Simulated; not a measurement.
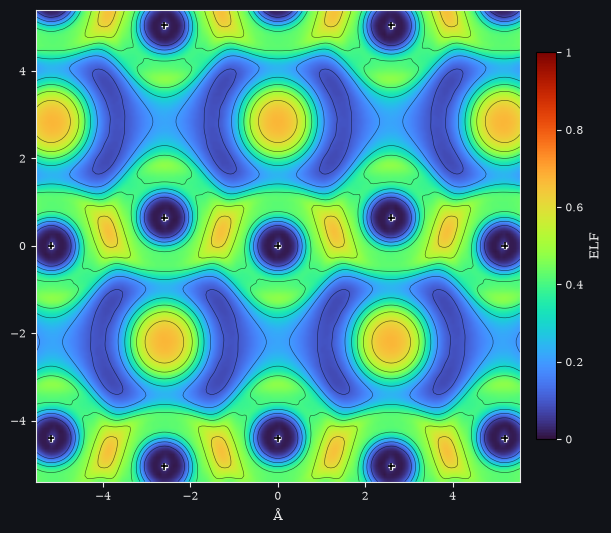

The electron localisation function on a plane through atoms (crosses mark nuclei in the plane).

Theory: Kohn-Sham DFT of a periodic cell, LDA, built-in PAW.

Candidates:
A. TaNi3, a = 3.67 Å, b = 3.67 Å, c = 7.55 Å, α = 90.00°, β = 90.00°, γ = 90.00°. Space group I4/mmm; computed pressure about −21 GPa in this cell; the program warned that a starting moment wasn't kept; spin-polarised, but the moments vanished.
B. Ge, a = 5.19 Å, b = 5.69 Å, c = 10.09 Å, α = 90.00°, β = 90.00°, γ = 90.00°. Space group Fmmm; a structure from a database of computed crystals, not necessarily the ambient phase; computed pressure about −3 GPa in this cell.
C. LaN, a = 4.19 Å, b = 4.19 Å, c = 6.00 Å, α = 90.00°, β = 90.00°, γ = 120.00°. Space group P6₃mc; a structure from a database of computed crystals, not necessarily the ambient phase; computed pressure about −8 GPa in this cell.

### Which system is this?

Candidate B: Ge on the (010) plane of the conventional cell, which holds Ge. Ge–Ge (2.67 Å): the ELF peaks at about 0.65 between the atoms.

Cost: 3 timed runs behind this (LDA single point; inputs of 4 atoms) needed 5.2 to 21 s of wall time each, on 2 threads of various Arm Neoverse processors. Launch command: `dft run input.yaml --threads 2 --pin off --max-ram 5632MiB --backend cpu --events-out ev --progress --plain --runs-dir out`. The hosts were shared, and the program was a development build.
